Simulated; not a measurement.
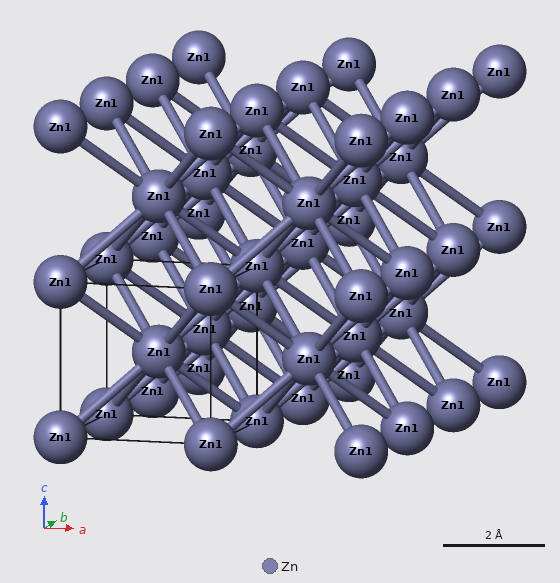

Reference structure: a symmetric starting cell of Zn. Style: ball-and-stick. Shown: the conventional cell (2 times the calculation's cell), repeated 2 × 3 × 2 with one cell outlined, slightly off an axis. Lengths and directions refer to the drawn axes.

Level of theory: DFT LDA, scalar-relativistic, plane waves, PAW. (plane-wave cutoff 420 eV; k-point mesh 18 × 18 × 18; occupations gaussian; smearing width 0.1 eV; no spin polarisation)

Change: All lengths are scaled by −3.7 % (volume −10.7 %), the atoms keeping their fractional coordinates. No relaxation follows. The starting cell wasn't computed here and needn't be at equilibrium, so the pressure needn't be due to the change alone.

### Predict the response.

The pressure is −0.6 GPa (not all of it need come from the change, since the unchanged cell can be under pressure at this level too). All forces vanish by symmetry. Among the bonded contacts that change: Zn–Zn 2.718 → 2.617 Å. The space group stays Im-3m (No. 229).

Drawn alike, the variant:

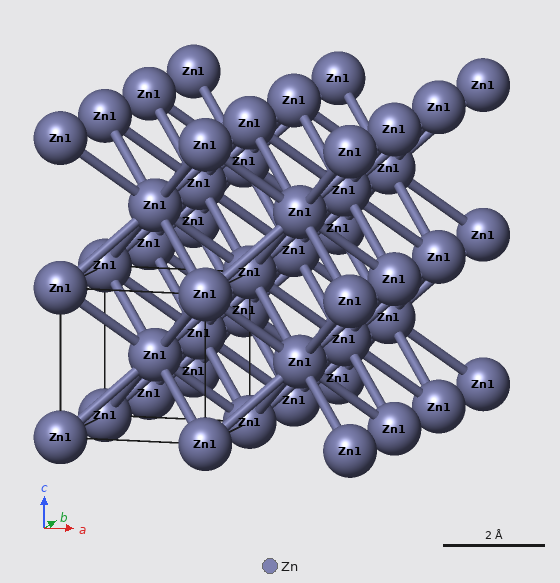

Time and hardware: the LDA single point behind this took 3.4 s of wall time on one thread (processor not recorded). Command: `dft run input.yaml --threads 1 --pin off --max-ram 1331MiB --backend cpu --events-out ev --progress --plain --runs-dir out`. The program was a development build.
